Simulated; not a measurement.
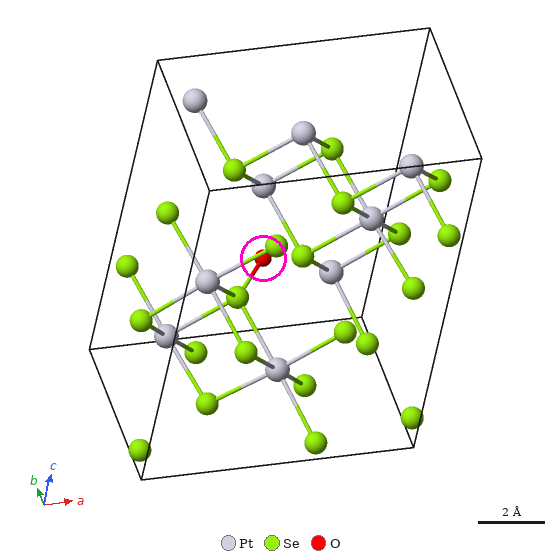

An orthographic ball-and-stick view of the structure, from a general direction. The frame is the supercell; atoms at its boundary are shown with their periodic copies. The host is PtSe2, in a cell of 27 sites, and the cell carries a charge of -2. A ring marks the defect's site.

### Spot the defect.

An interstitial oxygen atom. It is bonded to one Se at about 1.7 Å.

The atoms were relaxed in the host's cell with DFT PBE, scalar-relativistic, plane waves, PAW.

A run of the PBE relaxation behind this took 4.6 min (wall time) on 4 threads of Intel Xeon Platinum 8259CL (Skylake/Cascade Lake). Shared machine; development build.
